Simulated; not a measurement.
## LiVSi$_{2}$O$_{6}$: field-gradient calculation (part 2 of 2)

LiVSi$_{2}$O$_{6}$ (C2/c, 20 atoms in the cell); DFT PBE, scalar-relativistic, plane waves, PAW, spin-polarised; cutoff 420 eV, 4×4×6 k-mesh, Gaussian smearing of 0.05 eV, collinear spins. The structure derives from an entry of the Crystallography Open Database.

Geometry of the input (Å; fractional positions):
```
4.9100  -4.3106  0.0024
4.9100  4.3106  0.0024
-1.8238  0.0000  5.0312
Li 0.7372  0.2628  0.2500
Li 0.2628  0.7372  0.7500
V  0.0924  0.9076  0.2500
V  0.9076  0.0924  0.7500
Si 0.6127  0.7958  0.2271
Si 0.2042  0.3873  0.2729
Si 0.3873  0.2042  0.7729
Si 0.7958  0.6127  0.7271
O  0.0273  0.2070  0.1594
O  0.7930  0.9727  0.3406
O  0.9727  0.7930  0.8406
O  0.2070  0.0273  0.6594
O  0.3676  0.8877  0.1743
O  0.1123  0.6324  0.3257
O  0.6324  0.1123  0.8257
O  0.8877  0.3676  0.6743
O  0.6364  0.6557  0.9312
O  0.3443  0.3636  0.5688
O  0.3636  0.3443  0.0688
O  0.6557  0.6364  0.4312
```

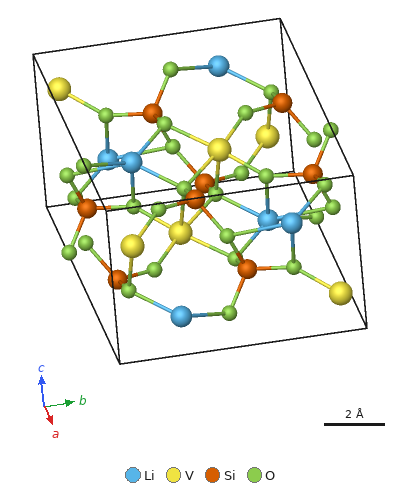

Fig. 1: The input geometry (ball-and-stick view of the cell 2 times as large as that of the calculation, set on its symmetry axes, seen at an oblique angle).

Log, continued:
```
--- Stress (GPa, compression-positive) ---
        0.014737       0.000000       0.001184
        0.000000      -0.011943      -0.000000
        0.001182      -0.000000      -0.000179
  P = ⅓ Tr σ = 0.0009 GPa (0.009 kbar)
--- PAW observables at the nuclei: V_zz in 10²¹ V/m², potentials from the cell's mean, atoms counted from 1 ---
  atom   1  Li V_zz =    -0.060315   η = 0.7424   by run symmetry: allowed   C_q = +0.0585 MHz
            electrostatic potential = -169.789882 V   contact ρ = 94.362907 e/Å³   contact ρ_s (e/Å³): all electrons -0.014375, valence -0.013952
  atom   2  Li V_zz =    -0.060315   η = 0.7424   by run symmetry: allowed   C_q = +0.0585 MHz
            electrostatic potential = -169.789883 V   contact ρ = 94.362907 e/Å³   contact ρ_s (e/Å³): all electrons +0.014375, valence +0.013952
  atom   3  V  V_zz =    -7.354472   η = 0.0224   by run symmetry: allowed   C_q = +9.2472 MHz
            electrostatic potential = -2688.305834 V   contact ρ = 65999.567767 e/Å³   contact ρ_s (e/Å³): all electrons -1.749730, valence +1.255515
  atom   4  V  V_zz =    -7.354473   η = 0.0224   by run symmetry: allowed   C_q = +9.2472 MHz
            electrostatic potential = -2688.305836 V   contact ρ = 65999.567768 e/Å³   contact ρ_s (e/Å³): all electrons +1.749731, valence -1.255514
  atom   5  Si V_zz =    -2.273272   η = 0.3318   by run symmetry: allowed
            electrostatic potential = -1357.414184 V   contact ρ = 12802.238068 e/Å³   contact ρ_s (e/Å³): all electrons -0.014811, valence -0.014078
  atom   6  Si V_zz =    -2.273272   η = 0.3318   by run symmetry: allowed
            electrostatic potential = -1357.414184 V   contact ρ = 12802.238068 e/Å³   contact ρ_s (e/Å³): all electrons -0.014811, valence -0.014078
  atom   7  Si V_zz =    -2.273271   η = 0.3318   by run symmetry: allowed
            electrostatic potential = -1357.414185 V   contact ρ = 12802.238068 e/Å³   contact ρ_s (e/Å³): all electrons +0.014811, valence +0.014077
  atom   8  Si V_zz =    -2.273271   η = 0.3318   by run symmetry: allowed
            electrostatic potential = -1357.414185 V   contact ρ = 12802.238068 e/Å³   contact ρ_s (e/Å³): all electrons +0.014811, valence +0.014077
  atom   9  O  V_zz =    +5.291629   η = 0.7071   by run symmetry: allowed   C_q = -3.2730 MHz
            electrostatic potential = -621.619635 V   contact ρ = 2155.222383 e/Å³   contact ρ_s (e/Å³): all electrons +0.010667, valence -0.005544
  atom  10  O  V_zz =    +5.291629   η = 0.7071   by run symmetry: allowed   C_q = -3.2730 MHz
            electrostatic potential = -621.619635 V   contact ρ = 2155.222383 e/Å³   contact ρ_s (e/Å³): all electrons +0.010667, valence -0.005544
  atom  11  O  V_zz =    +5.291630   η = 0.7071   by run symmetry: allowed   C_q = -3.2730 MHz
            electrostatic potential = -621.619635 V   contact ρ = 2155.222383 e/Å³   contact ρ_s (e/Å³): all electrons -0.010667, valence +0.005544
  atom  12  O  V_zz =    +5.291630   η = 0.7071   by run symmetry: allowed   C_q = -3.2730 MHz
            electrostatic potential = -621.619635 V   contact ρ = 2155.222383 e/Å³   contact ρ_s (e/Å³): all electrons -0.010667, valence +0.005544
  atom  13  O  V_zz =    +6.526124   η = 0.2809   by run symmetry: allowed   C_q = -4.0365 MHz
            electrostatic potential = -622.152834 V   contact ρ = 2155.397017 e/Å³   contact ρ_s (e/Å³): all electrons -0.123025, valence -0.119703
  atom  14  O  V_zz =    +6.526124   η = 0.2809   by run symmetry: allowed   C_q = -4.0365 MHz
            electrostatic potential = -622.152834 V   contact ρ = 2155.397017 e/Å³   contact ρ_s (e/Å³): all electrons -0.123025, valence -0.119703
  atom  15  O  V_zz =    +6.526124   η = 0.2809   by run symmetry: allowed   C_q = -4.0365 MHz
            electrostatic potential = -622.152835 V   contact ρ = 2155.397017 e/Å³   contact ρ_s (e/Å³): all electrons +0.123025, valence +0.119702
  atom  16  O  V_zz =    +6.526124   η = 0.2809   by run symmetry: allowed   C_q = -4.0365 MHz
            electrostatic potential = -622.152835 V   contact ρ = 2155.397017 e/Å³   contact ρ_s (e/Å³): all electrons +0.123025, valence +0.119702
  atom  17  O  V_zz =    +8.980092   η = 0.2291   by run symmetry: allowed   C_q = -5.5544 MHz
            electrostatic potential = -621.490907 V   contact ρ = 2154.080359 e/Å³   contact ρ_s (e/Å³): all electrons +0.008670, valence +0.010698
  atom  18  O  V_zz =    +8.980092   η = 0.2291   by run symmetry: allowed   C_q = -5.5544 MHz
            electrostatic potential = -621.490907 V   contact ρ = 2154.080359 e/Å³   contact ρ_s (e/Å³): all electrons +0.008670, valence +0.010698
  atom  19  O  V_zz =    +8.980092   η = 0.2291   by run symmetry: allowed   C_q = -5.5544 MHz
            electrostatic potential = -621.490907 V   contact ρ = 2154.080358 e/Å³   contact ρ_s (e/Å³): all electrons -0.008670, valence -0.010698
  atom  20  O  V_zz =    +8.980092   η = 0.2291   by run symmetry: allowed   C_q = -5.5544 MHz
            electrostatic potential = -621.490907 V   contact ρ = 2154.080358 e/Å³   contact ρ_s (e/Å³): all electrons -0.008670, valence -0.010698
--- Band table (eV; the first three rows and the last of 68) ---
  k-point 0 ↑: bands = ["-57.4930", "-55.6956", "-37.5203", "-37.5186", "-31.4797", "-31.4527", "-31.1065", "-30.0005", "-29.9684", "-28.7506", "-13.8807", "-13.5381", "-12.3342", "-12.2884", "-12.0529", "-12.0476", "-12.0439", "-11.6129", "-11.4123", "-11.2785", "-11.2102", "-11.1506", "-2.8520", "-2.7764", "-0.7745", "-0.0952", "0.1170", "0.2014", "0.4904", "0.5590", "0.8671", "0.9809", "1.3446", "1.5936", "1.8650", "2.1814", "2.2868", "2.5931", "2.7819", "2.7879", "2.8654", "3.1218", "3.2287", "3.3727", "3.5730", "3.6365", "3.6513", "3.9834", "4.0198", "4.0711", "4.3063", "4.3273", "4.4521", "4.5247", "4.6872", "4.9428", "4.9671", "5.2279", "7.8665", "7.9820", "8.4577", "9.4448", "10.1176", "10.2747", "10.3929", "10.6552", "11.0321", "11.0336", "11.3448", "13.8952", "14.1935", "14.3476", "14.5186", "15.0318", "15.2080", "15.2388", "15.4314", "15.5162", "15.5984", "15.8915", "16.2135", "16.3645"]
  k-point 1 ↑: bands = ["-57.4930", "-55.6956", "-37.5203", "-37.5186", "-31.4797", "-31.4528", "-31.1065", "-30.0006", "-29.9682", "-28.7507", "-13.8082", "-13.4862", "-12.5542", "-12.4775", "-12.0162", "-11.9488", "-11.9153", "-11.6281", "-11.3802", "-11.2881", "-11.2240", "-11.1559", "-2.6859", "-2.6178", "-0.7957", "-0.4433", "0.0430", "0.3428", "0.4788", "0.5992", "0.9475", "0.9537", "1.3440", "1.6096", "1.7879", "2.2424", "2.3726", "2.3961", "2.7486", "2.8069", "3.0110", "3.1201", "3.2182", "3.2812", "3.5265", "3.6179", "3.7993", "3.8561", "4.0783", "4.0948", "4.2578", "4.2923", "4.4425", "4.4986", "4.7162", "4.8435", "4.9771", "5.1116", "7.8641", "7.9463", "8.4614", "9.4425", "10.1021", "10.2922", "10.3825", "10.6403", "11.0608", "11.2988", "11.4000", "14.1753", "14.4121", "14.4217", "14.5306", "14.9395", "15.1386", "15.3343", "15.5177", "15.5580", "15.6417", "15.8868", "16.2232", "16.5081"]
  k-point 2 ↑: bands = ["-57.4930", "-55.6956", "-37.5203", "-37.5186", "-31.4796", "-31.4530", "-31.1064", "-30.0009", "-29.9677", "-28.7510", "-13.6000", "-13.3341", "-12.9142", "-12.7927", "-11.9368", "-11.8387", "-11.8167", "-11.6721", "-11.3137", "-11.2933", "-11.2537", "-11.1806", "-2.2410", "-2.1857", "-1.0970", "-0.9670", "0.0301", "0.4608", "0.4855", "0.5810", "0.9150", "1.0663", "1.3470", "1.6367", "1.7969", "2.0605", "2.3330", "2.5832", "2.6664", "2.8585", "2.9713", "3.0721", "3.1410", "3.1976", "3.5605", "3.6043", "3.6792", "3.7643", "4.1172", "4.2103", "4.2726", "4.3020", "4.3807", "4.5071", "4.6103", "4.7324", "4.9875", "5.0301", "7.8493", "7.8826", "8.4692", "9.4376", "10.0788", "10.2999", "10.3723", "10.5657", "11.1026", "11.2688", "12.2471", "13.9930", "14.7006", "14.8400", "14.8742", "14.9525", "15.2959", "15.3655", "15.5576", "15.6459", "15.7278", "15.8866", "16.2201", "16.3309"]
  k-point 33 ↓: bands = ["-57.4930", "-55.6956", "-37.5203", "-37.5186", "-31.4796", "-31.4532", "-31.1064", "-30.0012", "-29.9675", "-28.7511", "-13.2102", "-13.2083", "-13.1151", "-13.1140", "-11.8528", "-11.8489", "-11.7202", "-11.7178", "-11.4238", "-11.4125", "-11.2284", "-11.2179", "-1.5871", "-1.5848", "-1.4640", "-1.4595", "0.5004", "0.5032", "0.5542", "0.5869", "1.3080", "1.3468", "1.4864", "1.5225", "1.6370", "1.6683", "2.4350", "2.5024", "2.5209", "2.5495", "2.7755", "2.7955", "3.0483", "3.0765", "3.4022", "3.4408", "3.6643", "3.6736", "3.9315", "4.0061", "4.3414", "4.3500", "4.4512", "4.4776", "4.7324", "4.7418", "4.8108", "4.8213", "7.9044", "7.9236", "8.4003", "9.3480", "10.2813", "10.3714", "10.7141", "10.7206", "11.3699", "11.5347", "13.4215", "13.4546", "14.1927", "14.1931", "14.6926", "14.6943", "15.2808", "15.3233", "16.1338", "16.1406", "16.1709", "16.1804", "16.5183", "16.5668"]
--- Löwdin populations: 20 sites ---
  site symbol       q [e]    m [muB]
     0     Li      2.2156    -0.0025
     1     Li      2.2156     0.0025
     2      V     11.6853     1.8959
     3      V     11.6853    -1.8959
     4     Si      2.3192     0.0030
     5     Si      2.3192     0.0030
     6     Si      2.3192    -0.0030
     7     Si      2.3192    -0.0030
     8      O      6.8363    -0.0129
     9      O      6.8363    -0.0129
    10      O      6.8363     0.0129
    11      O      6.8363     0.0129
    12      O      6.8158    -0.0013
    13      O      6.8158    -0.0013
    14      O      6.8158     0.0013
    15      O      6.8158     0.0013
    16      O      6.7976     0.0015
    17      O      6.7976     0.0015
    18      O      6.7976    -0.0015
    19      O      6.7976    -0.0015
  spilling = 0.009355 (of n_electrons = 120.000000)
```

File populations.tsv:
```
# site	symbol	l	j	q_up	q_dn
# orbitals = lowdin
# n_electrons = 120.000000
# spilling = 0.009355
0	Li	0_1S	-	0.987845	0.987852
0	Li	0_2S	-	0.118679	0.121221
1	Li	0_1S	-	0.987852	0.987845
1	Li	0_2S	-	0.121221	0.118679
2	V	0_3S	-	0.993608	0.993685
2	V	0_4S	-	0.186988	0.176698
2	V	1_3P	-	2.994966	2.994807
2	V	2_3D	-	2.615029	0.729487
3	V	0_3S	-	0.993685	0.993608
3	V	0_4S	-	0.176698	0.186988
3	V	1_3P	-	2.994807	2.994966
3	V	2_3D	-	0.729487	2.615029
4	Si	0_3S	-	0.358054	0.358014
4	Si	1_3P	-	0.803019	0.800095
5	Si	0_3S	-	0.358054	0.358014
5	Si	1_3P	-	0.803019	0.800095
6	Si	0_3S	-	0.358014	0.358054
6	Si	1_3P	-	0.800095	0.803019
7	Si	0_3S	-	0.358014	0.358054
7	Si	1_3P	-	0.800095	0.803019
8	O	0_2S	-	0.847194	0.847095
8	O	1_2P	-	2.564512	2.577506
9	O	0_2S	-	0.847194	0.847095
9	O	1_2P	-	2.564512	2.577506
10	O	0_2S	-	0.847095	0.847194
10	O	1_2P	-	2.577506	2.564512
11	O	0_2S	-	0.847095	0.847194
11	O	1_2P	-	2.577506	2.564512
12	O	0_2S	-	0.841520	0.843278
12	O	1_2P	-	2.565750	2.565262
13	O	0_2S	-	0.841520	0.843278
13	O	1_2P	-	2.565750	2.565262
14	O	0_2S	-	0.843278	0.841520
14	O	1_2P	-	2.565262	2.565750
15	O	0_2S	-	0.843278	0.841520
15	O	1_2P	-	2.565262	2.565750
16	O	0_2S	-	0.808873	0.808551
16	O	1_2P	-	2.590688	2.589512
17	O	0_2S	-	0.808873	0.808551
17	O	1_2P	-	2.590688	2.589512
18	O	0_2S	-	0.808551	0.808873
18	O	1_2P	-	2.589512	2.590688
19	O	0_2S	-	0.808551	0.808873
19	O	1_2P	-	2.589512	2.590688
```

Results in brief:

| quantity | value |
| --- | --- |
| outcome | converged |
| space group (tolerance 0.01 Å) | C2/c (15) |
| electrons treated | 120 |
| free energy | −15607.9186 eV |
| Fermi energy | 8.197 eV |
| gap on the k-point mesh | 0.37 eV |
| net moment of the cell | 0.00 μB |
| integrated absolute moment | 4.13 μB |
| pressure | 0.00 GPa |
| field gradient V_zz (10²¹ V/m²) | Li −0.0603, Li −0.0603, V −7.35, V −7.35, Si −2.27, Si −2.27, Si −2.27, Si −2.27 (the first 8 of 20 sites) |
| largest force (length of the vector) | 0.003 eV/Å |
| hardware | 4 threads of Intel Xeon @ 2.70GHz, 189 GiB of memory available, shared host |
| wall time | 34 s (CPU time 2.1 min) |
| peak memory | 1.3 GiB |

Warnings of the run: no lower state was ruled out. Semilocal DFT without U tends to delocalise the d electrons of such compounds and to underestimate the gap.
